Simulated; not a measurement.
System: Ti₂Te₂P, space group R-3m, 5 atoms in the cell.

```xyz
5
Lattice="1.7975 1.0378 9.2543 -1.7975 1.0378 9.2543 0.0000 -2.0756 9.2543" Properties=species:S:1:pos:R:3 pbc="T T T"
Ti    0.0000    0.0000   17.2006
Ti    0.0000    0.0000   10.5622
Te    0.0000    0.0000    6.1333
Te    0.0000    0.0000   21.6295
P     0.0000    0.0000    0.0000
```

Method: DFT LDA, scalar-relativistic, plane waves, PAW, no spin polarisation, 12×12×12 k mesh, 420 eV cutoff.

What will the band structure and density of states look like? The path is Γ–T–H2|H0–L–Γ–S0|S2–F–Γ.

A metal: bands cross the Fermi level along this path. At Γ the nearest levels lie 0.08 eV below and 0.06 eV above the Fermi level. The density of states at the Fermi level is about 2.3 per eV and cell (mean within 0.25 eV), or 0.47 per atom. By projected weight, the states within 0.3 eV of the Fermi level are Ti 3d (65 %) and Te 5p (25 %).

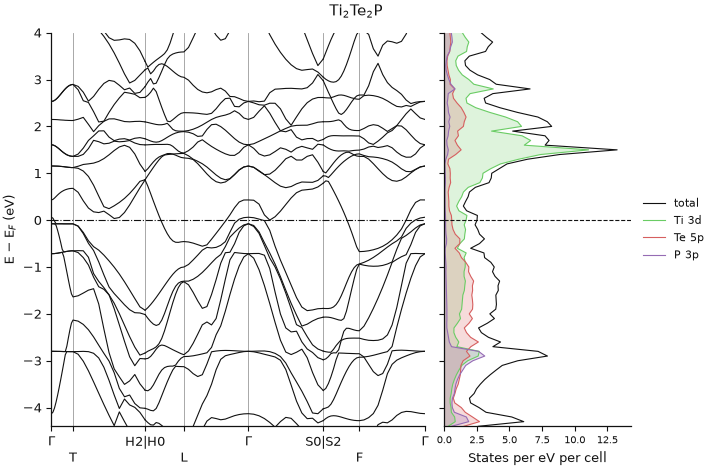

Band structure and density of states. Energies are counted from the Fermi level. The partial curves are projected on Löwdin-orthogonalised atomic shells.

The LDA single point behind this (5 atoms in its input) took 92 s on 2 threads of Arm Neoverse V2, with a peak memory of 1.5 GiB. The command was `dft run input.yaml --threads 2 --pin off --max-ram 5120MiB --backend cpu --events-out ev --progress --plain --runs-dir out`. The host was shared with other jobs. The program was a development build.
